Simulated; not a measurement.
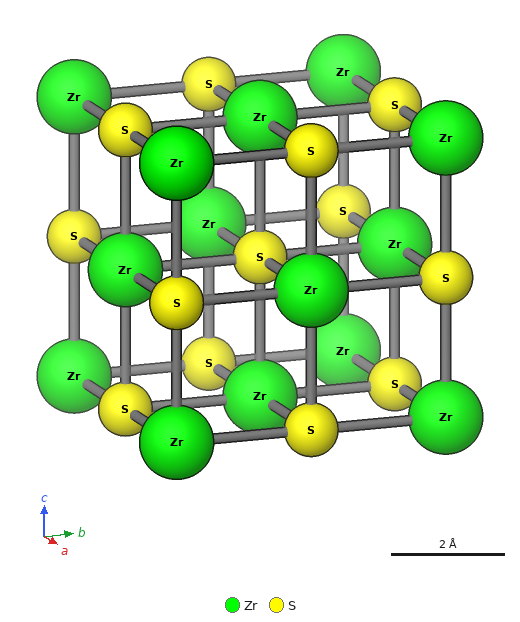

The structure (ball-and-stick view of the cell 4 times as large as that of the calculation, set on its symmetry axes, seen slightly off an axis). An atom can appear more than once, as a periodic image. Near neighbours in the periodic cell (some may lie outside the picture): Zr has 6 S at 2.57 Å; S has 6 Zr at 2.57 Å.

# Phonon calculation, with input and output: ZrS

System: ZrS (2 atoms in the cell).
Method: DFT LDA, scalar-relativistic, plane waves, PAW, no spin polarisation.

The structure derives from an entry of the Crystallography Open Database. It belongs to a series of runs on one base structure; here: phonon dispersion, density of states and thermodynamics.

What the program printed:
```
band count auto-derived: 14 (N_el = 18.0; filled up to band 9; 13 by the electrons, moments and atoms)
Engine: dft, aarch64-unknown-linux-gnu
Pseudopotentials: kind: paw
Pseudopotential: Zr, paw, valence charge 12, recommended cutoff 420 eV (normal), Zr.paw
Pseudopotential: S, paw, valence charge 6, recommended cutoff 420 eV (normal), S.paw
Functional definition: SPW92
  exchange = slater_x
  correlation = pw_c
Crystal: 2 atoms, lattice volume = 33.873 Å³
Basis set: ecut = 420 eV, 645 PW (Γ), exchange–correlation on 50×50×50 points (8 copies of the dense FFT grid, shifted against one another)
Bands: 14, of which v1, the nominal top of the filled ones, is band 9 counted from 1 (8 counted from 0)
Symmetry: 48 space group operations
k-points: 145 of 4096
Non-local potential: Zr, projectors of the file, l = 0: 3, l = 1: 2, l = 2: 2, l = 3: 2
Non-local potential: S, projectors of the file, l = 0: 2, l = 1: 2, l = 2: 2
PAW form: soft (Blöchl's): semilocal exchange-correlation on the pseudo side does not see the compensation charge
PAW frozen core: Zr, regenerated for the run's functional, and the local potential with it (the file was generated under x = pbe(κ = 0.804, μ = 0.2195149727645171), c = pbe(β = 0.06672455060314922))
PAW frozen core: S, regenerated for the run's functional, and the local potential with it (the file was generated under x = pbe(κ = 0.804, μ = 0.2195149727645171), c = pbe(β = 0.06672455060314922))
PAW one-centre angular grid: Zr, 590 points (default); XC on 64 Gauss nodes
PAW one-centre angular grid: S, 110 points (default); XC on 64 Gauss nodes
Initial density: superposition of atomic densities (neutral atoms: chi_scale 0, normalization atom), corrected by the library's trained network
Initial wavefunctions: pseudopotential atomic-orbital guess
Functional: x = slater, c = lda
SCF iter   1: F=—  HF=-4950.239557 eV  |F-HF|=—  |Δ(HF+E_count)|=         —  Δρ=5.29e-3  dr2=3.54e-3  ethr=1.77e-3  ⟨swp⟩=5.1  Hψ=11218  notcnv=0
preconditioner: auto → Kerker (q_TF=auto, 2.455 Å⁻¹)  [metal: Δε(μ)=0.023 eV  Ē_g=9.624 eV  σ=0.150 eV  W_gap=0.04  n_scr=14 (ndim 8)  ℏωp=20.2 eV  f_vac=0.000  D(μ)=1.22/eV (n_scr^D=14)]
SCF iter   2: F=—  HF=-4950.237387 eV  |F-HF|=—  |Δ(HF+E_count)|=   2.17e-3  Δρ=3.12e-3  dr2=1.37e-3  ethr=1.97e-5  ⟨swp⟩=1.5  Hψ=3333  notcnv=0
SCF iter   3: F=—  HF=-4950.237050 eV  |F-HF|=—  |Δ(HF+E_count)|=   3.36e-4  Δρ=2.32e-4  dr2=8.31e-6  ethr=7.58e-6  ⟨swp⟩=1.0  Hψ=2037  notcnv=0
SCF iter   4: F=—  HF=-4950.237047 eV  |F-HF|=—  |Δ(HF+E_count)|=   3.12e-6  Δρ=9.60e-5  dr2=1.59e-6  ethr=4.62e-8  ⟨swp⟩=2.0  Hψ=2693  notcnv=0
SCF iter   5: F=—  HF=-4950.237048 eV  |F-HF|=—  |Δ(HF+E_count)|=   4.95e-7  Δρ=2.01e-5  dr2=1.48e-7  ethr=8.86e-9  ⟨swp⟩=2.6  Hψ=3132  notcnv=0
SCF iter   6: F=—  HF=-4950.237048 eV  |F-HF|=—  |Δ(HF+E_count)|=   2.53e-8  Δρ=6.26e-6  dr2=1.48e-8  ethr=8.25e-10  ⟨swp⟩=2.4  Hψ=2664  notcnv=0
SCF iter   7: F=—  HF=-4950.237048 eV  |F-HF|=—  |Δ(HF+E_count)|=   2.67e-9  Δρ=1.60e-6  dr2=9.82e-10  ethr=8.23e-11  ⟨swp⟩=2.3  Hψ=3255  notcnv=0
SCF iter   8: F=-4950.237048 eV  HF=-4950.237048 eV  |F-HF|=0.00e0  |Δ(HF+E_count)|=  2.09e-10  Δρ=1.75e-7  dr2=4.79e-12  ethr=1.00e-12  ⟨swp⟩=4.1  Hψ=9538  notcnv=0
SCF 1 converged in 8 iterations: F = -4950.237048 eV  dr2 = 4.79e-12
  greatest PAW one-centre occupation: 0.997 electrons in one spin orbital (limit 2), on the Zr atom at site 0 (counted from 0), in its partial waves of l = 0
Initial density: read from a saved state, or passed on in memory by an earlier SCF of this step, an earlier step, the calling program or the single point that the run made first
iter 1 solved again at ethr=1.16e-7 eV; its pass at ethr=3.10e-3 eV (dr2=2.09e-5 eV) is discarded
SCF iter   1: F=—  HF=-4950.237048 eV  |F-HF|=—  |Δ(HF+E_count)|=         —  Δρ=6.95e-7  dr2=8.18e-11  ethr=1.16e-7  ⟨swp⟩=3.0  Hψ=16833  notcnv=0
eigensolver tolerance schedule: the retry pair's looser diagonalisation over-reported the residual by 256061.37 of it (diagonalisation noise at an unbounded share of the residual, at the tolerance the schedule requests for it); recorded, not acted on — ethr = c·dr2/N_el stays at c = 1.0e-1
preconditioner: auto → Kerker (q_TF=auto, 2.455 Å⁻¹)  [metal: Δε(μ)=0.025 eV  Ē_g=9.633 eV  σ=0.150 eV  W_gap=0.04  n_scr=14 (ndim 8)  ℏωp=20.2 eV  f_vac=0.000  D(μ)=1.22/eV (n_scr^D=14)]
SCF iter   2: F=—  HF=-4950.237048 eV  |F-HF|=—  |Δ(HF+E_count)|=   2.01e-7  Δρ=2.71e-7  dr2=1.63e-11  ethr=1.00e-12  ⟨swp⟩=3.1  Hψ=4549  notcnv=0
SCF iter   3: F=-4950.237048 eV  HF=-4950.237048 eV  |F-HF|=3.64e-12  |Δ(HF+E_count)|=  3.64e-12  Δρ=1.72e-7  dr2=5.99e-12  ethr=1.00e-12  ⟨swp⟩=2.8  Hψ=5377  notcnv=0
SCF 2 converged in 3 iterations: F = -4950.237048 eV  dr2 = 5.99e-12
phonons: the bands overlap, so this run is a metal and interpolates without the dipole-dipole term. If the crystal is really an insulator or semiconductor, its LO-TO splitting is missing
NSCF: frozen V_eff on 145 k-points
NSCF: frozen V_eff on 349 k-points
DFPT response loops at q = (0, 0, 0) (fractional): preconditioner auto → Kerker (q_TF=auto, 2.455 Å⁻¹) (partly filled bands, converged f_vac=0.000); β = 1.00, the filter's whole step (`scf.mixing.beta` (0.50) is not read by the response loops under this deck's `scf.mixing.preconditioner`; to damp them name `kerker` or `kerker_dos`, under which they read `scf.mixing.beta`, and type it under 1.00, their step now; both keys bind the ground state too); Broyden in place of MSR1
NSCF: frozen V_eff on 4352 k-points
DFPT response loops at q = (0, 0, 0.25) (fractional): mixed as the last ones told, above
NSCF: frozen V_eff on 2196 k-points
DFPT response loops at q = (0, 0, -0.5) (fractional): mixed as the last ones told, above
NSCF: frozen V_eff on 2320 k-points
DFPT response loops at q = (0, 0.25, 0.25) (fractional): mixed as the last ones told, above
NSCF: frozen V_eff on 8192 k-points
DFPT response loops at q = (0, 0.25, -0.5) (fractional): mixed as the last ones told, above
NSCF: frozen V_eff on 4352 k-points
DFPT response loops at q = (0, 0.25, -0.25) (fractional): mixed as the last ones told, above
NSCF: frozen V_eff on 1242 k-points
DFPT response loops at q = (0, -0.5, -0.5) (fractional): mixed as the last ones told, above
NSCF: frozen V_eff on 2320 k-points
DFPT response loops at q = (0.25, -0.5, -0.25) (fractional): mixed as the last ones told, above
SCF converged after 8 iterations
Free energy (F): -4950.237048 eV
Harris-Foulkes:  -4950.237048 eV  (|F-HF|=0.00e0)
Internal energy: -4950.145804 eV  (E = F + TS)
E sigma→0 (E₀):  -4950.191426 eV
Entropy (-TS):   -0.091244 eV (-45.622 meV/atom)
Fermi energy:    15.403995 eV
--- Per-component energies (eV) ---
  E_band       = -57.168871
  E_kinetic    = 448.784512
  E_local      = -667.327072  (includes V_loc(G=0)·N_el)
  E_nonlocal   = 112.967347
  E_hartree    = 210.407159
  E_xc         = -260.407763
  E_vxc        = -283.192771  (∫ρ·V_xc dr)
  E_paw        = -3418.251069  (= ΣΔE_a)
  E_vpaw       = -89.215207  (= ΣTr[D̂ρ^β])
  E_aug_tail   = 0.000025  (compensation charges beyond the density's cutoff)
  E_ewald      = -1376.842544
  E_core_change = 0.523598  (= ΣΔE_core)
  E_smearing   = -0.091244  (= −TS)
  E_closure    = 0.000000  (closes the sum)
  Σ components = -4950.237048   (vs F -4950.237048, Δ=0.00e0)
--- Band table (eV; the first three rows and the last of 145) ---
  k-point 0: bands = ["-34.2783", "-12.2936", "-12.2936", "-12.2936", "-0.6412", "11.9331", "11.9331", "11.9331", "13.9114", "13.9114", "13.9114", "14.6475", "14.6475", "17.7846"]
  k-point 1: bands = ["-34.2769", "-12.3122", "-12.2951", "-12.2951", "-0.5832", "11.5862", "11.6871", "11.6871", "14.0148", "14.0148", "14.0637", "14.9559", "14.9559", "18.0222"]
  k-point 2: bands = ["-34.2729", "-12.3645", "-12.2994", "-12.2994", "-0.4151", "10.8227", "11.1735", "11.1735", "14.2612", "14.2612", "14.3291", "15.7157", "15.7157", "18.6497"]
  k-point 144: bands = ["-34.2297", "-12.5428", "-12.5428", "-12.4581", "0.6367", "9.1146", "9.4110", "9.4110", "15.4600", "15.4600", "17.3469", "18.0378", "18.0751", "23.7294"]
--- Phonons (Γ-DFPT): 2 representative perturbations + reference (Σ response iterations 6) ---
  ASR residual: 1.549e-3 → 0.000e0 eV/Å²; symmetrization residual: 3.828e-7 eV/Å²
  ASR residual per site (eV/Å²): 1.55e-3 1.25e-4
  Γ frequencies (cm⁻¹): 0.00 0.00 0.00 269.23 269.23 269.23
--- Phonons (arbitrary-q DFPT): 8 irreducible q on the 4×4×4 mesh ---
  q = [0.0000, 0.0000, 0.0000] (star 1, of the zone-centre solve; hermiticity 1.21e-7, symmetrization 4.10e-14): -0.00 -0.00 -0.00 269.23 269.23 269.23
  q = [0.0000, 0.0000, 0.2500] (star 8, 2 solved perturbations on 2176 of 4096 k-point pairs; hermiticity 1.85e-7, symmetrization 2.85e-14): 102.90 102.90 114.10 297.80 297.80 316.12
  q = [0.0000, 0.0000, -0.5000] (star 4, 2 solved perturbations on 1098 of 4096 k-point pairs; hermiticity 1.98e-14, symmetrization 1.84e-14): 32.20 124.79 124.79 321.53 321.53 354.53
  q = [0.0000, 0.2500, 0.2500] (star 6, 4 solved perturbations in 3616 linear systems a pass and spin channel, the states on 1160 of 4096 k-point pairs; hermiticity 7.48e-8, symmetrization 1.72e-14): 50.91 50.91 121.29 284.79 284.79 337.89
  q = [0.0000, 0.2500, -0.5000] (star 24, 4 solved perturbations in 12544 linear systems a pass and spin channel, the states on 4096 of 4096 k-point pairs; hermiticity 8.14e-8, symmetrization 2.19e-14): -88.77 53.46 88.88 316.43 324.74 340.30
  q = [0.0000, 0.2500, -0.2500] (star 12, 4 solved perturbations in 6672 linear systems a pass and spin channel, the states on 2176 of 4096 k-point pairs; hermiticity 1.31e-7, symmetrization 1.57e-14): 48.07 88.63 130.66 299.14 323.03 344.12
  q = [0.0000, -0.5000, -0.5000] (star 3, 4 solved perturbations in 1940 linear systems a pass and spin channel, the states on 621 of 4096 k-point pairs; hermiticity 2.67e-7, symmetrization 3.75e-14): -140.83 -58.22 -58.22 306.29 306.29 333.95
  q = [0.2500, -0.5000, -0.2500] (star 6, 4 solved perturbations in 3498 linear systems a pass and spin channel, the states on 1160 of 4096 k-point pairs; hermiticity 2.70e-7, symmetrization 1.67e-14): -87.25 -87.25 117.99 318.60 318.60 331.97
  sum rule: each row above includes the acoustic sum rule's correction from the zone centre's row sums; it moved no ω² by more than (2.15 cm⁻¹)²
  mesh force constants: q→R imaginary residual 6.20e-18; ASR residual 1.549e-3 → 0.000e0 eV/Å²; symmetrization residual 5.329e-15 eV/Å²
  interpolated dispersion: 50 rows × 6 modes
  density of states and harmonic sums: on the 24×24×24 q-mesh, interpolated from the force constants of a 4×4×4 supercell (no non-analytic term)
  largest difference from the sums on the solved wave vectors: F 3.72e-2 eV, S 5.31e-5 and C_V 1.59e-5 eV/K
  zero-point energy: 0.070708 eV/cell   skipped modes (ω ≤ 0): 378, of them read as no rigid motion or as one in doubt: 375 (9.342e-1 modes/cell left out, lowest -140.83 cm⁻¹)   left out of the sums: 1.56e-1 of the cell's modes: C_V's classical limit lies that fraction below 3 k_B per atom; for a crystal, a wire or a layer, F and S can be off by more, and a phonons.interpolated_qmesh denser along its periods is the remedy for the sampling
```

File phthermo.tsv:
```
# format = dft-phthermo/1
# interpolated_qmesh = 24 24 24
# force_constants_supercell = 4 4 4
# non_analytic_term = not included (the non-analytic LO-TO correction is not applied to the interpolated dynamical matrix; polar crystals: no LO-TO splitting at GAMMA, and LO and other optical branches, acoustic branches and sound speeds, and with them the density of states and the thermodynamics, can be off between the wave vectors that the force constants were sampled on, most near GAMMA; a larger extent of the force constants narrows that region and is not shown to mend the acoustic slopes)
# zero_point_energy_ev = 7.0707545497e-2
# n_skipped_modes = 378
# share_of_modes_left_out = 1.5574363426e-1
# vibrations_at_or_below_zero_n_entries = 375
# vibrations_at_or_below_zero_modes_per_cell = 9.3424479167e-1
# vibrations_at_or_below_zero_lowest_omega_inv_cm = -140.829
# rigid_motions_known_by = geometry
# t_k	f_vib_ev	s_ev_per_k	c_v_ev_per_k
0.0000	7.0707545497e-2	0.0000000000e0	0.0000000000e0
100.0000	6.3245578368e-2	1.7768050480e-4	2.1097018179e-4
200.0000	3.5465920547e-2	3.7088934066e-4	3.4099302845e-4
300.0000	-9.4026658097e-3	5.1963323973e-4	3.8837262339e-4
400.0000	-6.7333627468e-2	6.3443078405e-4	4.0813792626e-4
500.0000	-1.3554196944e-1	7.2667148781e-4	4.1794625855e-4
600.0000	-2.1215387671e-1	8.0340333818e-4	4.2346171994e-4
700.0000	-2.9585159218e-1	8.6895443471e-4	4.2685344480e-4
800.0000	-3.8566581489e-1	9.2610793351e-4	4.2908195991e-4
900.0000	-4.8085642191e-1	9.7674068241e-4	4.3062233662e-4
1000.0000	-5.8084094813e-1	1.0221716525e-3	4.3173045960e-4
```

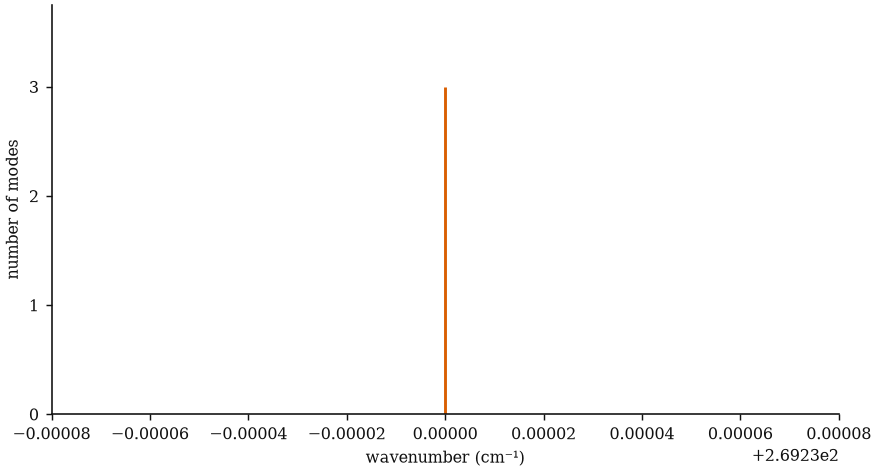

Optical phonons at the zone centre (no LO–TO term); neighbouring modes closer than 3 cm⁻¹ are counted in one stick. 3 modes from 269 to 269 cm⁻¹, none imaginary.

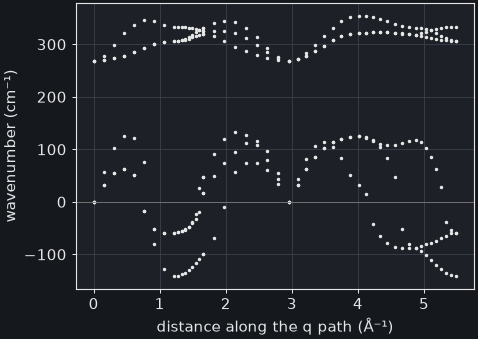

Phonon frequencies along the path of the input (imaginary ones negative). The highest is 354 cm⁻¹; the lowest is 141i cm⁻¹, so the structure is dynamically unstable.

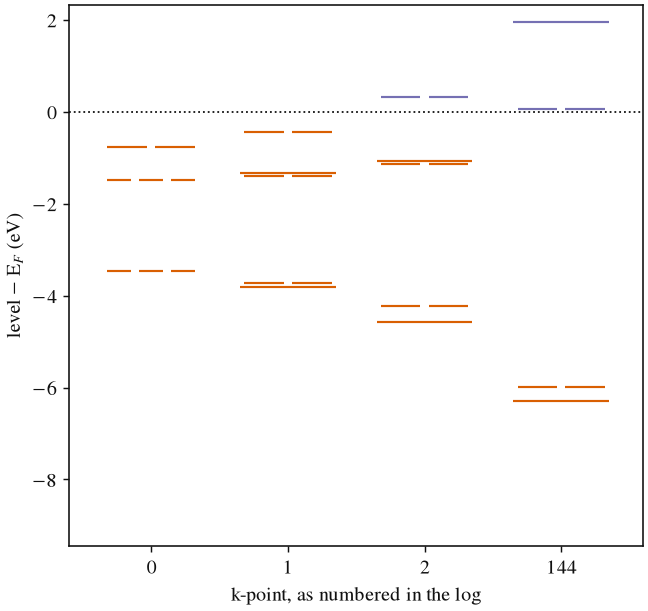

Kohn–Sham levels near the Fermi level (dotted) at the few k-points that the log prints; levels within 0.02 eV of each other stand side by side. The system is metallic on the full mesh.

The run was set up as follows.

Input:
```yaml
crystal:
  lattice:
    - [0.0, 2.5680649653, 2.5680649653]
    - [2.5680649653, 0.0, 2.5680649653]
    - [2.5680649653, 2.5680649653, 0.0]
  atoms:
    - { symbol: Zr, position: [0.0, 0.0, 0.0] }
    - { symbol: S, position: [0.5, 0.5, 0.5] }
basis:
  ecutwfc: 420
kpoints:
  mp_grid: { grid: [16, 16, 16] }
hamiltonian:
  xc: lda
scf:
  occupations: { method: fermi_dirac, width: 0.15 }
output:
  eigenvalues: true
phonons:
  method: dfpt
  eigenvectors: true
  qmesh: [4, 4, 4]
  temperatures: { t_max: 1000, t_step: 100 }
  qpath:
    path:
      - [[0.0, 0.0, 0.0], [0.5, 0.0, 0.5], [0.625, 0.25, 0.625]]
      - [[0.375, 0.375, 0.75], [0.0, 0.0, 0.0], [0.5, 0.5, 0.5], [0.5, 0.25, 0.75], [0.5, 0.0, 0.5]]
    npoints: 8
```

Launch command:
```bash
dft run input.yaml --threads 2 --pin off --max-ram 6144MiB --backend cpu --events-out ev --progress --plain --runs-dir out
```

Results in brief:

```json
{"quantity": "outcome", "value": "converged"}
{"quantity": "space group (tolerance 0.01 Å)", "value": "Fm-3m (225)"}
{"quantity": "electrons treated", "value": "18"}
{"quantity": "free energy", "value": "−4950.2370 eV"}
{"quantity": "Fermi energy", "value": "15.404 eV"}
{"quantity": "gap on the k-point mesh", "value": "none (metallic)"}
{"quantity": "hardware", "value": "2 threads of Arm Neoverse N1, 24 GiB of memory available, shared host"}
{"quantity": "wall time", "value": "23 min (CPU time 46 min)"}
{"quantity": "peak memory", "value": "3.9 GiB"}
```

Results are sensitive to the k-point mesh.
